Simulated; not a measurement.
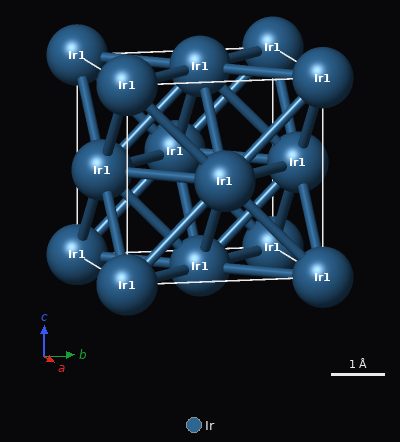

The input geometry (ball-and-stick view of the cell 4 times as large as that of the calculation, set on its symmetry axes, seen slightly off an axis; atoms are numbered from 1 in the order of the input). Near neighbours in the crystal (not all of them lie inside the picture): Ir has 12 Ir at 2.73 Å.

Ir: single-point calculation

Ir (Fm-3m, 1 atom in the cell), computed with DFT, LDA, plane waves, PAW, no spin polarisation.

The structure derives from an entry of the Crystallography Open Database. Figures and captions count atoms from 1; the log counts them from 0 in places.

## Log
```
Engine: dft, x86_64-unknown-linux-gnu
Pseudopotentials: kind: paw
Pseudopotential: Ir, paw, valence charge 17, recommended cutoff 420 eV (normal), Ir.paw
Functional definition: SPW92
  exchange = slater_x
  correlation = pw_c
Crystal: 1 atoms, lattice volume = 14.352 Å³
Basis set: ecut = 420 eV, 283 PW (Γ)
Bands: 13, of which v1, the nominal top of the filled ones, is band 9 counted from 1 (8 counted from 0)
Symmetry: 48 space group operations
Space group: Fm-3m (ITA 225), of the structure as read, at distance tolerance 2.4e-5 Å
k-points: 256 of 8000
Non-local potential: Ir, projectors of the file, l = 0: 3, l = 1: 2, l = 2: 2, l = 3: 1
PAW form: soft (Blöchl's): semilocal exchange-correlation on the pseudo side does not see the compensation charge
PAW frozen core: Ir, regenerated for the run's functional, and the local potential with it (the file was generated under x = pbe(κ = 0.804, μ = 0.2195149727645171), c = pbe(β = 0.06672455060314922))
PAW one-centre angular grid: Ir, 590 points (default); XC on 64 Gauss nodes
Initial density: superposition of atomic densities (neutral atoms: chi_scale 0, normalization atom), corrected by the library's trained network
Initial wavefunctions: pseudopotential atomic-orbital guess
Functional: x = slater, c = lda
SCF iter   1: F=—  HF=-11663.378316 eV  |F-HF|=—  |Δ(HF+E_count)|=         —  Δρ=5.80e-3  dr2=7.78e-4  ethr=1.77e-3  ⟨swp⟩=5.1  Hψ=17172  notcnv=0
preconditioner: auto → none  [metal: Δε(μ)=0.014 eV  Ē_g=14.056 eV  σ=0.050 eV  W_gap=0.07  n_scr=0 (ndim 8)  ℏωp=29.4 eV  f_vac=0.000  D(μ)=0.61/eV (n_scr^D=0)]
SCF iter   2: F=—  HF=-11663.378398 eV  |F-HF|=—  |Δ(HF+E_count)|=   8.15e-5  Δρ=2.90e-3  dr2=1.83e-4  ethr=4.58e-6  ⟨swp⟩=1.9  Hψ=6153  notcnv=0
SCF iter   3: F=—  HF=-11663.378489 eV  |F-HF|=—  |Δ(HF+E_count)|=   9.10e-5  Δρ=2.61e-4  dr2=4.79e-6  ethr=1.07e-6  ⟨swp⟩=1.2  Hψ=3618  notcnv=0
SCF iter   4: F=—  HF=-11663.378484 eV  |F-HF|=—  |Δ(HF+E_count)|=   5.05e-6  Δρ=8.30e-5  dr2=4.13e-7  ethr=2.82e-8  ⟨swp⟩=2.2  Hψ=5208  notcnv=0
iter 5 did not close the SCF: its close was put off for the readings that it lacked (scf_convergence_deferred on its scf_iter line)
SCF iter   5: F=-11663.378483 eV  HF=-11663.378483 eV  |F-HF|=2.66e-8  |Δ(HF+E_count)|=   1.27e-7  Δρ=1.83e-5  dr2=3.51e-8  ethr=2.43e-9  ⟨swp⟩=2.1  Hψ=4339  notcnv=0
SCF iter   6: F=-11663.378483 eV  HF=-11663.378483 eV  |F-HF|=5.49e-9  |Δ(HF+E_count)|=   8.19e-9  Δρ=8.57e-6  dr2=7.43e-9  ethr=2.07e-10  ⟨swp⟩=2.0  Hψ=9969  notcnv=0
SCF 1 converged in 6 iterations: F = -11663.378483 eV  dr2 = 7.43e-9
  greatest PAW one-centre occupation: 1.000 electrons in one spin orbital (limit 2), on the Ir atom at site 0 (counted from 0), in its partial waves of l = 0
```

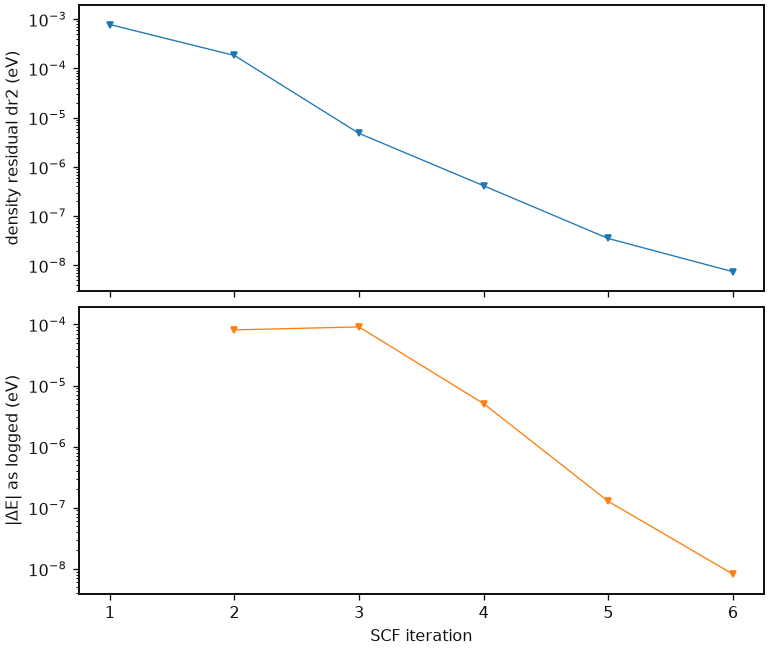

Convergence of the self-consistent field: density residual dr2 and size of the energy change against the SCF iteration. The residual falls at every step.

```
SCF converged after 6 iterations
Free energy (F): -11663.378483 eV
Harris-Foulkes:  -11663.378483 eV  (|F-HF|=5.49e-9)
Internal energy: -11663.373043 eV  (E = F + TS)
E sigma→0 (E₀):  -11663.375763 eV
Entropy (-TS):   -0.005440 eV (-5.440 meV/atom)
Fermi energy:    24.956016 eV
--- Per-component energies (eV) ---
  E_band       = -95.509256
  E_kinetic    = 622.922110
  E_local      = -1087.505608  (includes V_loc(G=0)·N_el)
  E_nonlocal   = 79.634998
  E_hartree    = 413.641762
  E_xc         = -266.332452
  E_vxc        = -299.769062  (∫ρ·V_xc dr)
  E_paw        = -8953.147605  (= ΣΔE_a)
  E_vpaw       = -238.078507  (= ΣTr[D̂ρ^β])
  E_aug_tail   = 0.000041  (compensation charges beyond the density's cutoff)
  E_ewald      = -2472.997892
  E_core_change = 0.411602  (= ΣΔE_core)
  E_smearing   = -0.005440  (= −TS)
  E_closure    = 0.000000  (closes the sum)
  Σ components = -11663.378483   (vs F -11663.378483, Δ=0.00e0)
--- Forces (eV/Å), atoms counted from 1 ---
  atom   1  Ir     0.00000000    -0.00000000     0.00000000
  max |Σ_I F_I| component: 1.56e-31 eV/Å
--- Stress (GPa, compression-positive) ---
      -13.579968       0.000000       0.000000
        0.000000     -13.579968       0.000000
        0.000000       0.000000     -13.579968
  P = ⅓ Tr σ = -13.5800 GPa (-135.800 kbar)
--- Band table (eV; the first three rows and the last of 256) ---
  k-point 0: bands = ["-67.9092", "-24.3226", "-24.3226", "-24.3226", "14.0013", "21.1753", "21.1753", "21.1753", "23.8379", "23.8379", "38.7025", "44.0795", "44.0795"]
  k-point 1: bands = ["-67.9077", "-24.3417", "-24.3252", "-24.3252", "14.1120", "21.1163", "21.2232", "21.2232", "23.8063", "23.8063", "38.8937", "43.5496", "44.2627"]
  k-point 2: bands = ["-67.9034", "-24.3970", "-24.3328", "-24.3328", "14.4352", "20.9599", "21.3525", "21.3525", "23.7318", "23.7318", "39.4296", "42.4054", "44.8003"]
  k-point 255: bands = ["-67.8275", "-24.8199", "-24.8199", "-24.6092", "18.8787", "20.2147", "20.2147", "23.2316", "26.4488", "32.9284", "33.9281", "33.9281", "38.1893"]
```

This output came from the following input.

## Input file
```yaml
crystal:
  lattice:
    - [0.0, 1.9288221311, 1.9288221311]
    - [1.9288221311, 0.0, 1.9288221311]
    - [1.9288221311, 1.9288221311, 0.0]
  atoms:
    - { symbol: Ir, position: [0.0, 0.0, 0.0] }
basis:
  ecutwfc: 420
kpoints:
  mp_grid: { grid: [20, 20, 20] }
hamiltonian:
  xc: lda
scf:
  occupations: { method: fermi_dirac, width: 0.05 }
output:
  forces: true
  eigenvalues: true
  stress: true
```

Run as:
```bash
dft run input.yaml --threads 1 --pin off --max-ram 3072MiB --backend cpu --events-out ev --progress --plain --runs-dir out
```

## Results in brief

```tsv
quantity	value
outcome	converged
space group (tolerance 0.01 Å)	Fm-3m (225)
electrons treated	17
free energy	−11663.3785 eV
Fermi energy	24.956 eV
gap on the k-point mesh	none (metallic)
pressure	−13.58 GPa
largest force (length of the vector)	under 0.001 eV/Å
hardware	1 thread of Intel Xeon (Granite Rapids), 32 GiB of memory available, shared host
wall time	1.4 s
peak memory	0.34 GiB
```

## Remarks

Settings noted for this run: scf.occupations.width set to 0.05 (from 0.15); hamiltonian.xc set to lda (from pbesol). Results are sensitive to the k-point mesh. Spin–orbit coupling is left out, which matters for Ir. The cell is under a tension of 13.6 GPa at this level, so it is not at its volume of zero pressure.
